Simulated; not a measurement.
# Calculations on CdO

**1. A change**

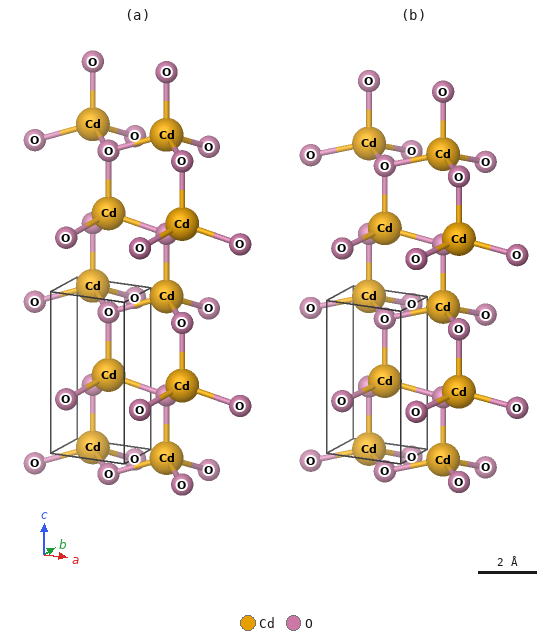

Left: a symmetric starting cell of CdO. Right: the same structure after one change, at the same scale. Style: ball-and-stick. Shown: the cell of the calculation, repeated 2 × 1 × 2 with one cell outlined, slightly off an axis.

Theory: DFT PBEsol, scalar-relativistic, plane waves, PAW. (plane-wave cutoff 420 eV; k-point mesh 15 × 15 × 8; occupations gaussian; smearing width 0.1 eV; no spin polarisation)

**Which change leads from the left to the right?**

The cell is strained by −5.5 % along c and +0.5 % across it (volume −4.5 %) and atoms are displaced by 0.06 Å relative to the cell. No relaxation follows. The starting cell wasn't computed here and needn't be at equilibrium, so the pressure needn't be due to the change alone.

**What does the change do?**

The pressure is 1.5 GPa (not all of it need come from the change, since the unchanged cell can be under pressure at this level too). The principal stresses (compression positive) are 2.0 GPa along c and 1.2 GPa across it. The largest forces, 0.039 eV/Å, act on Cd and O. Near-neighbour distances before and after: Cd–O 2.200 → 2.172 Å, Cd–O 2.220 → 2.212 Å. The space group stays P6_3mc (No. 186).

**2. Distortion**

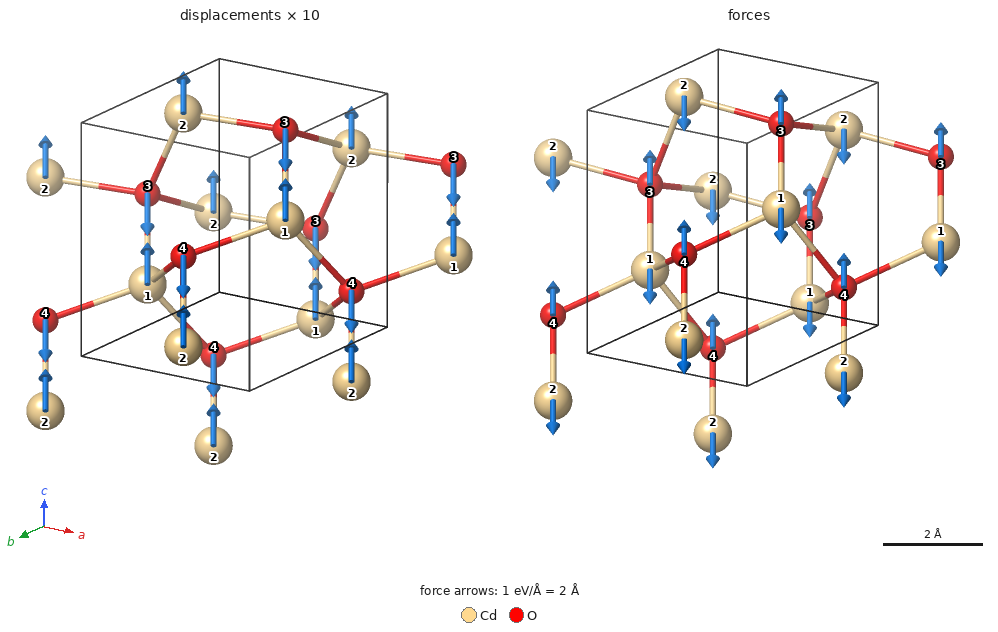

Left: a symmetric starting cell of CdO, with blue arrows for the displacements applied to it (without the part that the change of the cell carries along). Right: the displaced structure with the computed forces. Besides, the cell is strained by +4.0 % along c and −5.0 % across it (volume −6.0 %). The picture is a ball-and-stick view of the cell of the calculation, repeated 2 × 2 × 1 with one cell outlined, seen from a free direction.

Computed with an electronic-structure code, DFT PBEsol, scalar-relativistic, plane waves, PAW. (plane-wave cutoff 420 eV; k-point mesh 15 × 15 × 8; occupations gaussian; smearing width 0.1 eV; no spin polarisation)

Question: Describe the distortion and the response.

Answer: Atoms are displaced by 0.10 Å relative to the cell: Cd1 0.10 Å along +c, O3 0.10 Å along −c. No relaxation follows. The starting cell wasn't computed here and needn't be at equilibrium, so the pressure needn't be due to the change alone. Among the bonded contacts that change: Cd–O 2.220 → 2.102 Å, Cd–O 2.200 → 2.184 Å. The space group stays P6_3mc (No. 186). The pressure is 4.1 GPa (not all of it need come from the change, since the unchanged cell can be under pressure at this level too). The principal stresses (compression positive) are 5.1 GPa along c and 3.7 GPa across it. The largest forces, 0.43 eV/Å, act on Cd1, Cd2, O3 and O4; on O4 it points along +c. The forces point straight back along the displacements (cosine −1.00).

**3. Distortion**

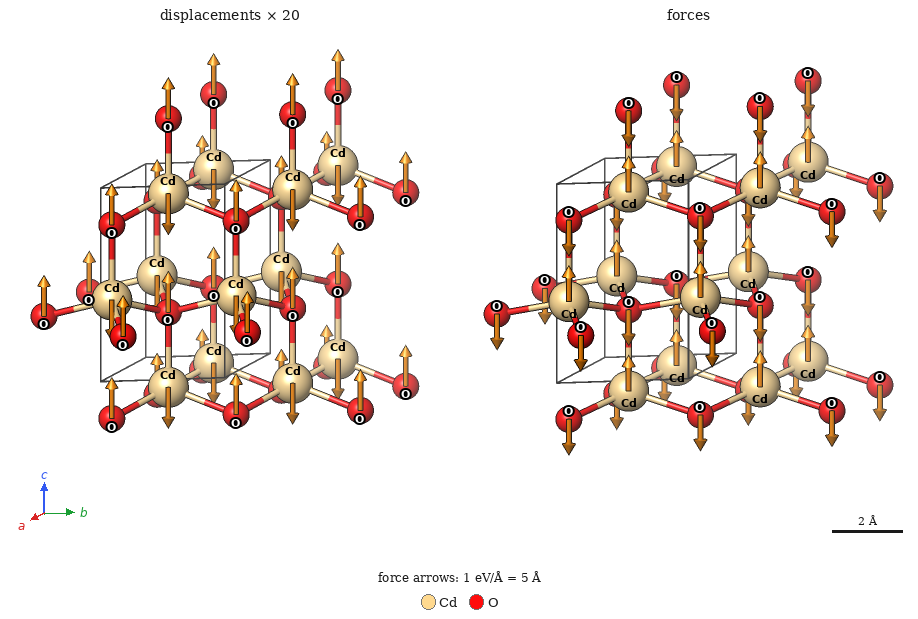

Left: a symmetric starting cell of CdO, with orange arrows for the displacements applied to it (without the part that the change of the cell carries along). Right: the displaced structure with the computed forces. Besides, the cell is strained by +2.8 % along c and +5.8 % across it (volume +15.1 %). A ball-and-stick model of the cell of the calculation, repeated 2 × 2 × 1 with one cell outlined, seen slightly off an axis.

All numbers below come from an electronic-structure code, DFT LDA, scalar-relativistic, plane waves, PAW. (plane-wave cutoff 420 eV; k-point mesh 15 × 15 × 8; occupations gaussian; smearing width 0.1 eV; no spin polarisation)

**Describe the distortion and the response.**

Atoms are displaced by 0.06 Å relative to the cell. No relaxation follows. The starting cell wasn't computed here and needn't be at equilibrium, so the pressure needn't be due to the change alone. The pressure is −15.2 GPa (not all of it need come from the change, since the unchanged cell can be under pressure at this level too). The principal stresses (compression positive) are −14.0 GPa along c and −15.8 GPa across it. The largest forces, 0.22 eV/Å, act on Cd and O. The forces point straight back along the displacements (cosine −1.00). Near-neighbour distances before and after: Cd–O 2.220 → 2.406 Å, Cd–O 2.200 → 2.290 Å. The space group stays P6_3mc (No. 186).

Wall time of the runs with 4 atoms in the input: PBEsol single point (2 runs), 31 to 44 s each; LDA single point, 39 s. They ran on one thread (processor not recorded). Launch command: `dft run input.yaml --threads 1 --pin off --max-ram 1331MiB --backend cpu --events-out ev --progress --plain --runs-dir out`. The times give a sense of scale, and aren't a controlled comparison. The program was a development build.
